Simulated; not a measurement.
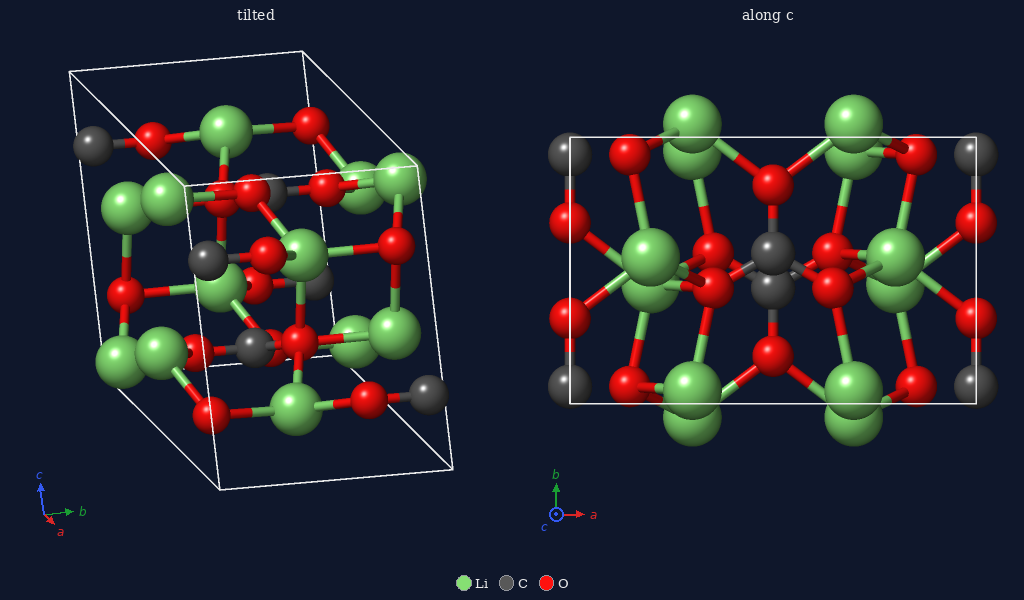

Crystal structure, ball-and-stick style, seen slightly off an axis and along the c axis. The edges of the conventional unit cell are marked. Cell: a = 8.37 Å, b = 5.01 Å, c = 6.35 Å, α = 90.00°, β = 114.11°, γ = 90.00°.

The structure was taken from a structure as deposited in the Crystallography Open Database, scaled to 101.7 % of the listed volume. The geometry was optimised with DFT, PAW plane waves, PBE.

> Describe the crystal.

The material is Li$_{2}$CO$_{3}$. The symmetry is that of C2/c (No. 15), on a base-centred monoclinic lattice. Atoms per cell: 24 (8 Li, 4 C, 12 O). Li bonds to four O in a distorted tetrahedral arrangement at about 1.9 to 2.0 Å. The neighbours of C are three O in a trigonal planar arrangement at about 1.3 Å. O takes two kinds of site: 4e with two Li and one C (about 1.9 Å to Li, 1.3 Å to C); 8f with three Li and one C (about 2.0 Å to Li, 1.3 Å to C). With all bonds counted the structure is a three-dimensional framework. Leaving out the bonds to Li, what remains is separate CO3 groups.

Run with an electronic-structure code, DFT, PAW plane waves, PBE and these settings: a basis cut at 420 eV, k-points about 0.38 Å⁻¹ apart, Fermi-Dirac smearing of 0.1 eV, no spin polarisation.

> Classify it as metallic or gapped, with the value.

An insulator at this level, with a gap of 5.16 eV on the k-mesh.

> What net charge does each kind of atom have (Bader)?

Li +0.89 e; C +2.19 e; O -1.33 e.

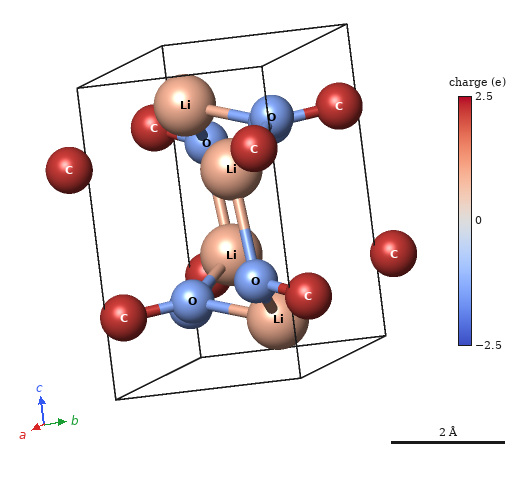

The atoms coloured by those charges. The run's cell of 12 atoms is drawn, so axes and origin can differ from the first picture.

> Do the forces and the stress vanish for this geometry?

Yes. All forces vanish to within 0.01 eV/Å. The pressure is 0.0 GPa, close to zero.

Run time: the run behind this (12 atoms in its input) took 3 min of wall time on 2 threads of Arm Neoverse N1, with a peak memory of 0.45 GiB. The command was `dft run input.yaml --threads 2 --pin off --max-ram 2560MiB --backend cpu --events-out ev --progress --plain --runs-dir out`. The host was shared, so the time is rough. The program was a development build.
